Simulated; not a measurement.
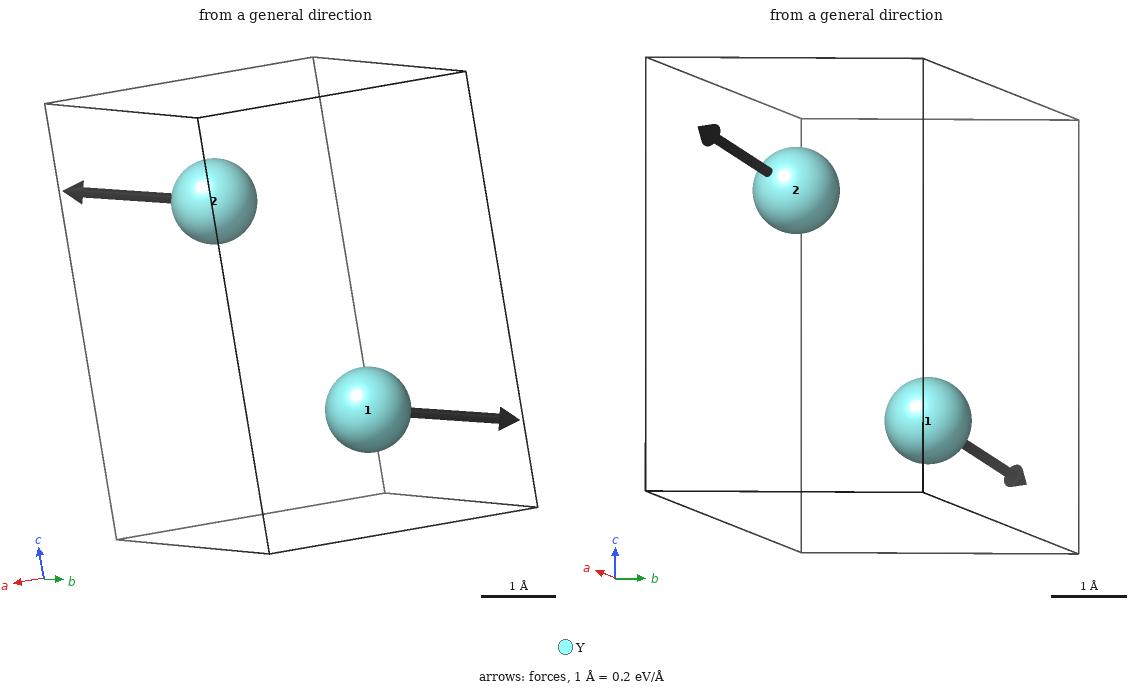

Crystal structure, spheres-only style, seen from two general directions. Lines trace the edges of the simulation cell. The arrows are the computed forces on the atoms.

System: Y. Electronic-structure method: DFT PBE, scalar-relativistic, plane waves, PAW. Parameters: a 420 eV plane-wave basis, k-points on a 12×12×6 grid, Gaussian smearing of 0.1 eV, no spin polarisation.

> Do the forces show a relaxed structure?

No. The atoms still feel forces of up to about 0.31 eV/Å, far above a usual threshold of 0.01 to 0.03 eV/Å.

> Which atom feels the largest force?

Y1 and Y2, about 0.31 eV/Å.

The initial geometry was a structure as deposited in the Crystallography Open Database. The cell was then strained or its atoms displaced on purpose. It was run through an electronic-structure code as a DFT input.

Run time: the PBE single point behind this (2 atoms in its input) took 48 s (wall time) on one thread (processor not recorded). The program was a development build.
